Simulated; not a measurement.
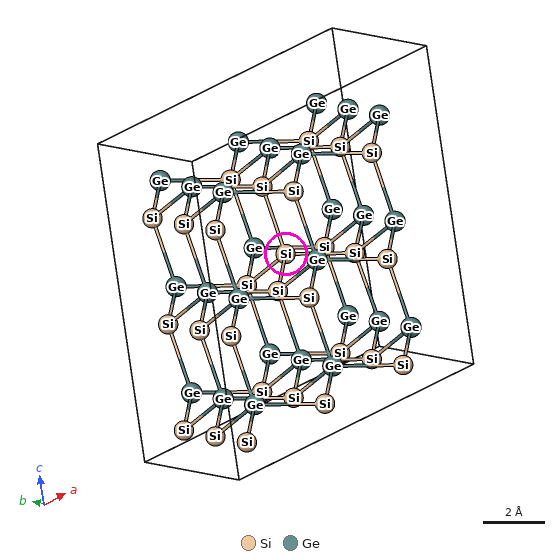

The image is a ball-and-stick drawing of a crystal, viewed from a general direction. The parallelepiped is the supercell. The host is SiGe, in a cell of 54 sites, and the cell is neutral. A ring marks the defect's site.

How does this supercell depart from the perfect host?

Answer. Silicon on a germanium site (an antisite). It is bonded to four Si in a tetrahedral arrangement at about 2.4 Å.

The atoms were relaxed in the host's cell with the program, DFT PBE, scalar-relativistic, plane waves, PAW.

Timing: the PBE relaxation behind this (54 atoms in its input) needed 37 s (wall time) on 4 threads of Arm Neoverse V1, with a peak memory of 1.4 GiB. The machine was shared with other jobs. The program was a development build.
